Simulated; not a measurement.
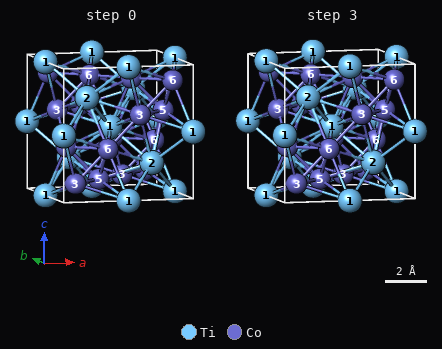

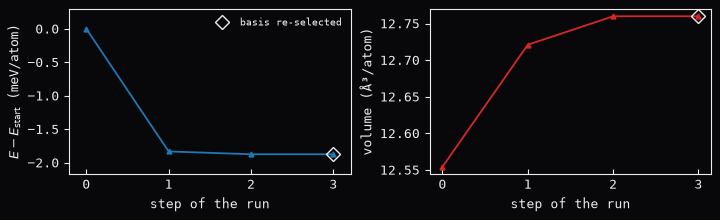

First and last geometry of a relaxation of a crystal of TiCo2 (set up in Fd-3m), with the history of the run. Style: ball-and-stick. Shown: the conventional cell (4 times the calculation's cell), slightly off an axis. Lengths and directions refer to the drawn axes.

Case: relaxed kmesh: [1, 1, 1] Gamma-centred.

Theory: DFT r2SCAN, scalar-relativistic, plane waves, PAW. Settings: plane-wave cutoff 500 eV; k-point mesh 1 × 1 × 1; occupations gaussian; smearing width 0.1 eV; collinear spin; cell and atoms relaxed; force threshold 0.01 eV/Å; at most 60 steps.

> Did the run converge, and what did it change?

It converged. The energy falls by 1.9 meV per atom in 2 accepted moves (3 points after the start). All forces vanish by symmetry, so only the cell relaxes. The pressure goes from 3.22 to 0.03 GPa. The SCF was repeated once at an unchanged geometry on a basis and grid sized afresh for the cell, which shifted the energy by less than 0.05 meV per atom at most. No atom moves by more than 0.005 Å relative to the cell. Cell: a = b = c 6.704 → 6.740 Å (+0.5 %). Volume +1.6 %. Near-neighbour distances that change, for instance: Ti–Ti 2.903 → 2.919 Å, Co–Ti 2.779 → 2.794 Å, Co–Co 2.370 → 2.383 Å. The space group stays Fd-3m (No. 227). The run took 50 s on 1 thread of Intel(R) Xeon(R) Processor @ 2.50GHz (Skylake/Cascade Lake), on a shared host, peak memory 0.58 GiB.

Limits of the set-up: the k-point mesh may be coarse for a cell with partly filled bands.
